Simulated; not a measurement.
## CoO: geometry relaxation (part 1 of 2)

- system: CoO (2 atoms in the cell)
- method: DFT PBE+U, scalar-relativistic, plane waves, PAW, Ueff = 3.32 eV on Co d, spin-polarised

The structure derives from a Materials Project entry. Figures and captions count atoms from 1; the log counts them from 0 in places.

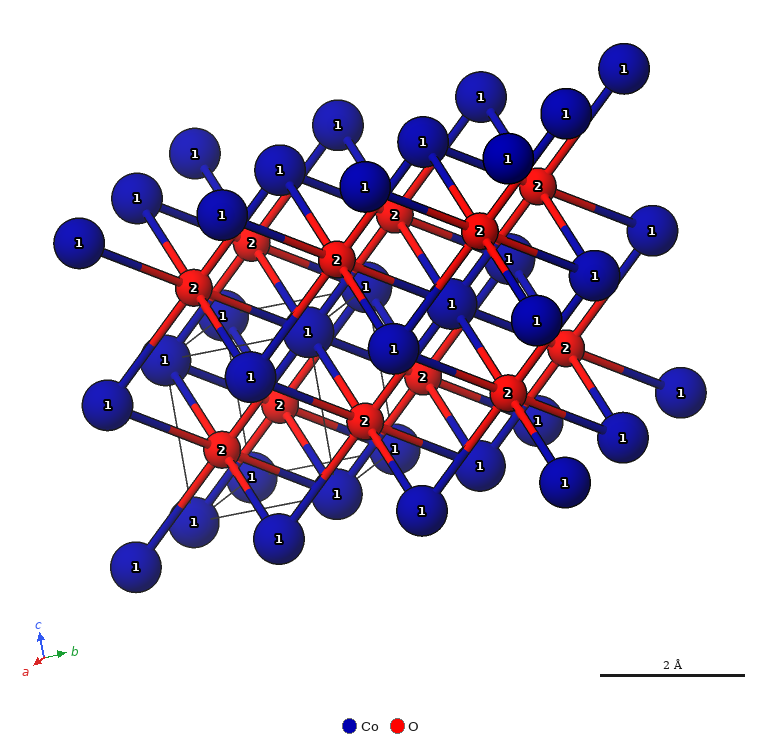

The starting structure (ball-and-stick view of the cell of the calculation, repeated 2 × 3 × 2, seen slightly off an axis; atoms are numbered from 1 in the order of the input). Near neighbours in the crystal (not all of them lie inside the picture): Co has 6 O at 2.14 Å; O has 6 Co at 2.14 Å.

## Results in brief

| quantity | value |
| --- | --- |
| outcome | converged |
| space group (tolerance 0.01 Å) | R-3m (166) |
| electrons treated | 23 |
| free energy | −5691.4063 eV |
| Fermi energy | 13.823 eV |
| gap on the k-point mesh | 1.28 eV |
| net moment of the cell | 3.00 μB |
| integrated absolute moment | 3.01 μB |
| pressure | 5.55 GPa |
| final volume | 19.63 Å³ |
| largest force (length of the vector) at the end | under 0.001 eV/Å |
| final cell | a = 3.013 Å, b = 3.013 Å, c = 3.013 Å, α = 60.64°, β = 60.64°, γ = 60.64° |
| hardware | 1 thread of Arm Neoverse V2, 128 GiB of memory available, shared host |
| wall time | 44 s |
| peak memory | 0.46 GiB |

The electronic state found may not be the lowest one. The cell is under a pressure of 5.6 GPa at this level, so it is not at its volume of zero pressure.

## The input
```yaml
crystal:
  lattice:
    - [1.5212240641, 0.8782791229, 2.4485183736]
    - [-1.5212240641, 0.8782791229, 2.4485183736]
    - [0.0, -1.7565582458, 2.4485183736]
  atoms:
    - { symbol: Co, position: [0.0, 0.0, 0.0], spin: 2.88 }
    - { symbol: O, position: [0.5, 0.5, 0.5], spin: 0.24 }
basis:
  ecutwfc: 420
kpoints:
  mp_grid: { grid: [12, 12, 12] }
hamiltonian:
  xc: pbe
  hubbard: { sites: [{ species: Co, l: d, u_eff: 3.32 }] }
scf:
  occupations: { method: gaussian, width: 0.02 }
output:
  forces: true
  stress: true
  eigenvalues: true
  populations: true
magnetization:
  spin_polarized: true
relax:
  adjacent_minimum: "off"
  f_tol: 0.01
  max_steps: 30
  cell: { stress_tol: 0.1, fix: [volume] }
```

Run as:
```bash
dft run input.yaml --threads 1 --pin off --max-ram 2560MiB --backend cpu --events-out ev --progress --plain --runs-dir out
```

## Output
```
Co: projections on atomic orbitals take those of the free atom [Ne] 3s2 3p6 3d7 4s2, of charge +0.00 (hamiltonian.pseudopotentials.projection_atoms); the dataset's partial waves leave at most 1.4e-6 of an orbital's norm unspanned inside its sphere
O: projections on atomic orbitals take those of the free atom [He] 2s2 2p4, of charge +0.00 (hamiltonian.pseudopotentials.projection_atoms); the dataset's partial waves leave at most 1.9e-8 of an orbital's norm unspanned inside its sphere
Engine: dft, aarch64-unknown-linux-gnu
Pseudopotentials: kind: paw
Pseudopotential: Co, paw, valence charge 17, recommended cutoff 420 eV (normal), Co.paw
Pseudopotential: O, paw, valence charge 6, recommended cutoff 420 eV (normal), O.paw
Functional definition: PBE
  parameter kappa = 0.804
  parameter beta = 0.06672455060314922
  exchange = pbe_x(kappa = kappa, mu = beta*pi^2/3)
  correlation = pbe_c(beta = beta)
Crystal: 2 atoms, lattice volume = 19.628 Å³
Basis set: ecut = 420 eV, 369 PW (Γ), exchange–correlation on 48×48×48 points (8 copies of the dense FFT grid, shifted against one another)
Bands: 18, of which v1, the nominal top of the filled ones, is band 12 counted from 1 (11 counted from 0)
Symmetry: 12 space group operations
Space group: R-3m (ITA 166), of the structure as read, at distance tolerance 2.7e-5 Å
Magnetic group: BNS 166.97 (UNI 1327), of the structure as read, at distance tolerance 2.7e-5 Å
k-points: 189 of 1728
Non-local potential: Co, projectors of the file, l = 0: 3, l = 1: 2, l = 2: 3, l = 3: 1
Non-local potential: O, projectors of the file, l = 0: 2, l = 1: 2, l = 2: 1
PAW form: soft (Blöchl's): semilocal exchange-correlation on the pseudo side does not see the compensation charge
PAW one-centre angular grid: Co, 590 points (default); XC on 64 Gauss nodes
PAW one-centre angular grid: O, 110 points (default); XC on 64 Gauss nodes
Initial density: superposition of atomic densities (chi_scale 0.1, normalization cell, long waves kept (reshape's long-wave potential 0.00 eV rms))
Starting moments: Σ|m| = 3.12 μB on 2 of 2 sites
Initial wavefunctions: pseudopotential atomic-orbital guess
Functional: x = pbe(κ = 0.804, μ = 0.2195149727645171), c = pbe(β = 0.06672455060314922)
```
